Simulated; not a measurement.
## CrCuO₂: single-point calculation

CrCuO₂ (R-3m, 4 atoms in the cell), computed with DFT PBE, spin-orbit coupling, plane waves, PAW.

The structure derives from an entry of the Crystallography Open Database. The run did not end well. It belongs to a series of runs on one base structure; here: spin-orbit coupling, moments along [1, 1, 1].

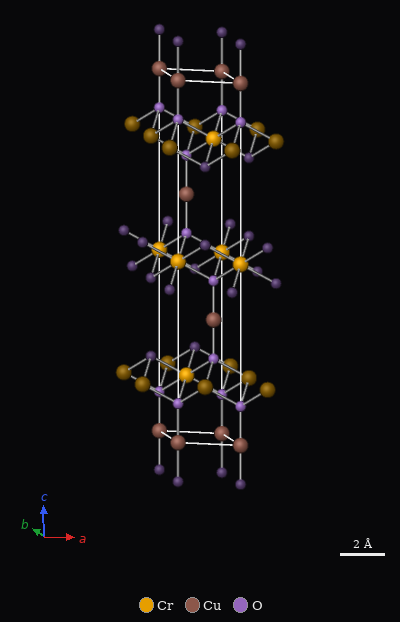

Figure 1. The structure (ball-and-stick view of the cell 3 times as large as that of the calculation, set on its symmetry axes, seen slightly off an axis; neighbours outside the cell are drawn fainter). An atom can appear more than once, as a periodic image. Near neighbours in the periodic cell (some may lie outside the picture): Cr has 6 O at 1.99 Å; Cu has 2 O at 1.85 Å; O has 3 Cr at 1.99 Å and 1 Cu at 1.85 Å.

**What the run reported**

| quantity | value |
| --- | --- |
| outcome | stopped at the time limit |
| space group (tolerance 0.01 Å) | R-3m (166) |
| hardware | 4 threads of Arm Neoverse V2, 24 GiB of memory available, shared host |
| wall time | 4.3 min (CPU time 17 min) |
| peak memory | 4.4 GiB |

**What went wrong**

The run was cut off by its time limit, so the output is incomplete. The program warns: the SCF threshold is looser than advised for the printed stress.

**Input file**
```yaml
crystal:
  lattice:
    - [1.4867005117, 0.8583469407, 5.7000019085]
    - [-1.4867005117, 0.8583469407, 5.7000019085]
    - [0.0, -1.7166938813, 5.7000019085]
  atoms:
    - { symbol: Cr, position: [0.5, 0.5, 0.5], spin: 2.64, spin_axis: [1.0, 1.0, 1.0] }
    - { symbol: Cu, position: [0.0, 0.0, 0.0], spin: 0.05, spin_axis: [1.0, 1.0, 1.0] }
    - { symbol: O, position: [0.10792, 0.10792, 0.10792] }
    - { symbol: O, position: [0.89208, 0.89208, 0.89208] }
basis:
  ecutwfc: 420
  ecutrho_ratio: 4
kpoints:
  mp_grid: { grid: [14, 14, 14] }
hamiltonian:
  xc: pbe
scf:
  occupations: { method: gaussian, width: 0.05 }
  lower_state_search: "off"
  convergence: { dr2_threshold: 1.0e-09 }
output:
  forces: true
  stress: true
  eigenvalues: true
  populations: true
magnetization:
  noncollinear: true
  spin_orbit: true
checkpoint:
  read: start.run
  write: ck
  compress: false
  write_wavefunctions: false
  write_every: 100000
```

Launch command:
```bash
dft run input.yaml --threads 4 --pin off --max-ram 9216MiB --backend cpu --events-out ev --progress --plain --runs-dir out
```

**What the program printed**
```
Warning: output.stress: scf.convergence.dr2_threshold = 1e-9 eV is looser than the 4e-10 eV advised for a printed stress (1e-10 eV for each atom of the cell: 4). What an SCF threshold leaves in a stress goes as its square root, and in the free energy as the threshold itself, and one threshold admits the most on a small cell: of the crystals measured, under no hybrid functional and no lock of the moments, on runs that ended without the residual-converged pass, on stresses that held no estimate of that error, the worst erred by over 100 MPa in a component at 1e-7 eV an atom and by under 5 at 1e-10. Set scf.convergence.dr2_threshold to 4e-10 eV or tighter. The threshold is an SCF's pass mark: one that does not reach it within its budget of iterations ends unconverged, or closes short of it on a stop that the run arms, and scf.convergence.dr2_threshold's page says what that costs each kind of run
Warning: checkpoint.read: spin treatment differs: saved collinear, current noncollinear; the saved charge density seeds this run and the saved magnetisation is carried along the axis that this deck's starting moments share; the saved density holds an absolute magnetisation of 3.0e0 μB; saved orbitals and DFT+U occupations are not carried; the saved PAW projector densities are carried along that axis
basis.fft_grid_basis auto: the FFT boxes are laid along the combinations [[1, 0, -1], [0, 1, -1], [0, 0, 1]] of the cell's own vectors, 2.973, 2.973 and 5.953 Å long. The dense box has 20×20×40 points. Along the cell's own vectors, as sized, it would have 40×40×40, 4.00 times as many. basis.fft_grid_basis: typed keeps the cell's own vectors: state it where this run's energies or levels are differenced outside the engine with another run's, or held beside a run that keeps those vectors.
Engine: dft, aarch64-unknown-linux-gnu
Pseudopotentials: kind: paw_fr
Pseudopotential: Cr, paw_fr, valence charge 14, recommended cutoff 420 eV (normal), Cr.paw#standard-fr
Pseudopotential: Cu, paw_fr, valence charge 19, recommended cutoff 420 eV (normal), Cu.paw#standard-fr
Pseudopotential: O, paw_fr, valence charge 6, recommended cutoff 420 eV (normal), O.paw#standard-fr
Functional definition: PBE
  parameter kappa = 0.804
  parameter beta = 0.06672455060314922
  exchange = pbe_x(kappa = kappa, mu = beta*pi^2/3)
  correlation = pbe_c(beta = beta)
Crystal: 4 atoms, lattice volume = 43.643 Å³
Basis set: ecut = 420 eV, 817 PW (Γ), FFT grids on a1−a3, a2−a3, a3, exchange–correlation on 40×40×80 points (8 copies of the dense FFT grid, shifted against one another)
Bands: 54, of which v1, the nominal top of the filled ones, is band 45 counted from 1 (44 counted from 0)
Symmetry: 2 space group operations
Magnetic group: BNS 2.4 (UNI 4), of the structure as read, at distance tolerance 3.5e-5 Å
k-points: 1376 of 2744
Projection manifold: j_resolved (fully-relativistic pseudo-atomic orbitals)
Non-local potential: Cr, projectors of the file, l = 0: 3, l = 1: 4, l = 2: 6, l = 3: 2
Non-local potential: Cu, projectors of the file, l = 0: 3, l = 1: 4, l = 2: 6, l = 3: 2
Non-local potential: O, projectors of the file, l = 0: 2, l = 1: 4, l = 2: 2
PAW form: soft (Blöchl's): semilocal exchange-correlation on the pseudo side does not see the compensation charge
PAW one-centre angular grid: Cr, 590 points (default); XC on 64 Gauss nodes
PAW one-centre angular grid: Cu, 590 points (default); XC on 64 Gauss nodes
PAW one-centre angular grid: O, 110 points (default); XC on 64 Gauss nodes
Initial density: read from a saved state, or passed on in memory by an earlier SCF of this step, an earlier step, the calling program or the single point that the run made first
Starting moments: Σ|m| = 2.69 μB on 2 of 4 sites; this step starts from the density that it was given
Initial wavefunctions: pseudopotential atomic-orbital guess
Functional: x = pbe(κ = 0.804, μ = 0.2195149727645171), c = pbe(β = 0.06672455060314922)
iter 1 solved again at ethr=5.13e-6 eV; its pass at ethr=3.10e-3 eV (dr2=2.31e-3 eV) is discarded
SCF iter   1: F=—  HF=-11138.990335 eV  |F-HF|=—  |Δ(HF+E_count)|=         —  Δρ=3.83e-3  dr2=8.75e-4  dr2_m=2.74e-5  ethr=5.13e-6  |M|=3.00e0 ∫|m|=3.05e0 μB  |m|>n=0.0e0 m-floor=0.0e0 τ_xc=5.0e-16 mc-row=0.0e0  β_m=0.30  ⟨swp⟩=2.0  Hψ=480656  notcnv=0
preconditioner: auto → none  [insulator: Δε(μ)=1.094 eV  Ē_g=8.489 eV  σ=0.050 eV  W_gap=1.00  n_scr=16 (ndim 8)  ℏωp=30.3 eV  f_vac=0.013  D(μ)=0.00/eV (n_scr^D=0)  ε∞_Penn≈13.7]
SCF iter   2: F=—  HF=-11138.989173 eV  |F-HF|=—  |Δ(HF+E_count)|=   1.16e-3  Δρ=3.76e-3  dr2=1.57e-3  dr2_m=1.84e-5  ethr=1.94e-6  |M|=3.00e0 ∫|m|=3.05e0 μB  |m|>n=0.0e0 m-floor=0.0e0 τ_xc=8.7e-4 mc-row=0.0e0  β_m=0.46  ⟨swp⟩=2.0  Hψ=142106  notcnv=0
SCF iter   3: F=—  HF=-11138.989417 eV  |F-HF|=—  |Δ(HF+E_count)|=   2.44e-4  Δρ=3.01e-3  dr2=3.68e-3  dr2_m=8.56e-6  ethr=1.94e-6  |M|=3.00e0 ∫|m|=3.05e0 μB  |m|>n=0.0e0 m-floor=0.0e0 τ_xc=2.2e-3 mc-row=0.0e0  β_m=0.35  ⟨swp⟩=2.2  Hψ=131322  notcnv=0
SCF iter   4: F=—  HF=-11138.988792 eV  |F-HF|=—  |Δ(HF+E_count)|=   6.25e-4  Δρ=5.93e-4  dr2=6.07e-5  dr2_m=4.03e-6  ethr=1.94e-6  |M|=3.00e0 ∫|m|=3.05e0 μB  |m|>n=0.0e0 m-floor=0.0e0 τ_xc=2.8e-3 mc-row=0.0e0  β_m=0.45  ⟨swp⟩=2.0  Hψ=139489  notcnv=0
SCF iter   5: F=—  HF=-11138.988857 eV  |F-HF|=—  |Δ(HF+E_count)|=   6.48e-5  Δρ=5.16e-4  dr2=1.01e-4  dr2_m=1.93e-6  ethr=1.35e-7  |M|=3.00e0 ∫|m|=3.05e0 μB  |m|>n=0.0e0 m-floor=0.0e0 τ_xc=3.3e-3 mc-row=0.0e0  β_m=0.45  ⟨swp⟩=2.0  Hψ=122464  notcnv=0
SCF iter   6: F=—  HF=-11138.988874 eV  |F-HF|=—  |Δ(HF+E_count)|=   1.72e-5  Δρ=2.19e-4  dr2=1.79e-5  dr2_m=3.56e-7  ethr=1.35e-7  |M|=3.00e0 ∫|m|=3.05e0 μB  |m|>n=0.0e0 m-floor=0.0e0 τ_xc=3.9e-3 mc-row=0.0e0  β_m=0.40  ⟨swp⟩=2.0  Hψ=128328  notcnv=0
SCF iter   7: F=—  HF=-11138.988874 eV  |F-HF|=—  |Δ(HF+E_count)|=   2.64e-8  Δρ=2.70e-5  dr2=1.40e-7  dr2_m=9.54e-8  ethr=3.98e-8  |M|=3.00e0 ∫|m|=3.05e0 μB  |m|>n=0.0e0 m-floor=0.0e0 τ_xc=4.2e-3 mc-row=0.0e0  β_m=0.63  ⟨swp⟩=2.0  Hψ=107658  notcnv=0
SCF iter   8: F=—  HF=-11138.988873 eV  |F-HF|=—  |Δ(HF+E_count)|=   7.73e-7  Δρ=8.58e-6  dr2=1.26e-8  dr2_m=1.83e-8  ethr=3.11e-10  |M|=3.00e0 ∫|m|=3.05e0 μB  |m|>n=0.0e0 m-floor=0.0e0 τ_xc=4.3e-3 mc-row=0.0e0  β_m=0.82  ⟨swp⟩=2.0  Hψ=136224  notcnv=0
SCF iter   9: F=—  HF=-11138.988873 eV  |F-HF|=—  |Δ(HF+E_count)|=   6.60e-8  Δρ=3.66e-6  dr2=4.33e-9  dr2_m=1.79e-9  ethr=2.80e-11  |M|=3.00e0 ∫|m|=3.05e0 μB  |m|>n=0.0e0 m-floor=0.0e0 τ_xc=4.4e-3 mc-row=0.0e0  β_m=0.91  ⟨swp⟩=2.0  Hψ=133472  notcnv=0
```

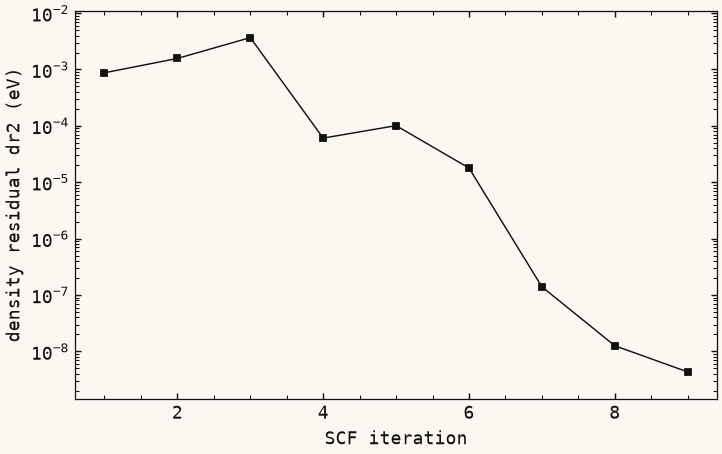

Figure 2. Convergence of the self-consistent field: density residual dr2 against the SCF iteration. The run ended after 9 iterations.
